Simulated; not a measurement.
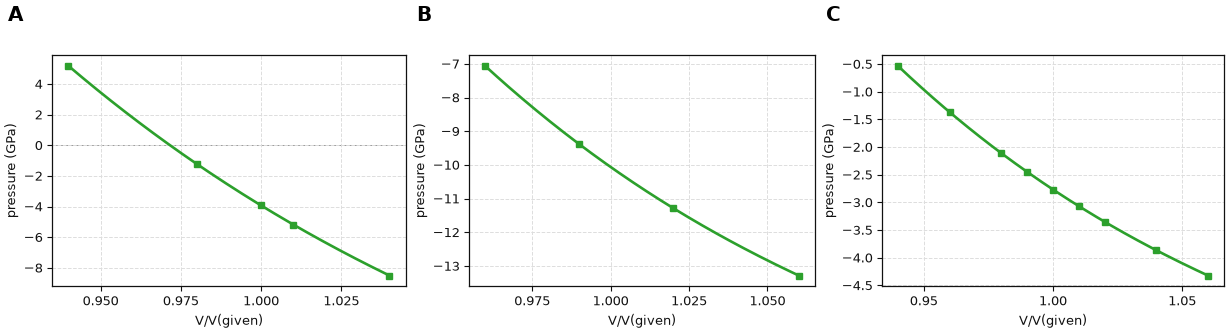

Each panel shows the pressure against V/V(given) for one of these solids: Al₂Pt, Fm-3m (No. 225), 17.2 Å³/atom; Cu₂Se, F-43m (No. 216), 16.6 Å³/atom; SrCl₂, Fm-3m (No. 225), 28.2 Å³/atom.

Computed with an electronic-structure code: periodic Kohn-Sham DFT of a crystal at fixed atoms, scaled to the stated factor times the given cell; pressure positive in compression, energy less spherical unpolarised free atoms. Level: LDA.

Question: Which panel belongs to which solid?

Answer: A is Al₂Pt (pressure from −8.5 GPa to 5.2 GPa); B is Cu₂Se (pressure from −13.285 GPa to −7.062 GPa); C is SrCl₂ (pressure from −4.323 GPa to −0.534 GPa).

For Al₂Pt, limits of the calculation: PAW files made with PBE; no spin-orbit coupling on heavy atoms.

For Cu₂Se, limits of the calculation: PAW files made with PBE; the volumes run don't bracket the minimum of the energy, so any equilibrium value is extrapolated.

For SrCl₂, limits of the calculation: the volumes run don't bracket the minimum of the energy, so any equilibrium value is extrapolated.

Run times: 18 timed runs behind this (inputs of 3 atoms) took 3.7 to 32 s of wall time each (median 5.6 s), on one thread of Arm Neoverse V1 or Arm Neoverse V2. The hosts were shared, so the times are rough. The program was a development build.
